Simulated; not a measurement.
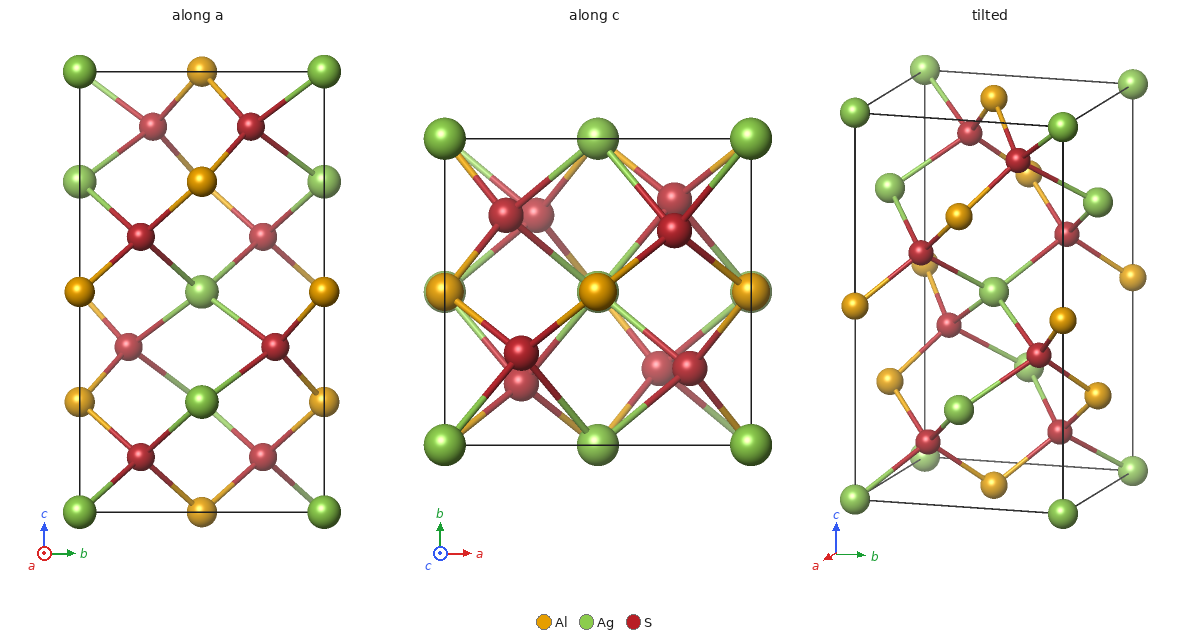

View along the a axis, along the c axis and slightly off an axis, drawn as a ball-and-stick model. One conventional unit cell is framed, with atoms on its boundary repeated. Cell: a = 5.695 Å, b = 5.695 Å, c = 10.260 Å, α = 90.00°, β = 90.00°, γ = 90.00°.

Caption:

The formula is AlAgS2. Space group: I-42d (No. 122). Lattice: body-centred tetragonal. The arrangement is known as chalcopyrite. It has 16 atoms to the cell (4 Al, 4 Ag, 8 S). About every Al there are four S in a tetrahedral arrangement at about 2.2 Å. About every Ag there are four S in a distorted tetrahedral arrangement at about 2.6 Å. Each S atom is coordinated by two Al and two Ag in a distorted tetrahedral arrangement (about 2.2 Å to Al, 2.6 Å to Ag). The bonds build a three-dimensional framework.

The structure comes from a structure as deposited in the Crystallography Open Database. Earlier steps of the study may have refined or changed the cell and positions. It was run through an electronic-structure code as a DFT input.

At this level of theory the cell isn't at rest (force components up to 0.7 eV/Å), so its distances can differ from those at equilibrium, the more so the softer the solid.

The PBEsol single point behind this (16 atoms in its input) took 5.5 s of wall time on 4 threads (processor not recorded). The command was `dft run input.yaml --threads 4 --pin off --max-ram 5120MiB --backend cpu --events-out ev --progress --plain --runs-dir out`. The program was a development build.
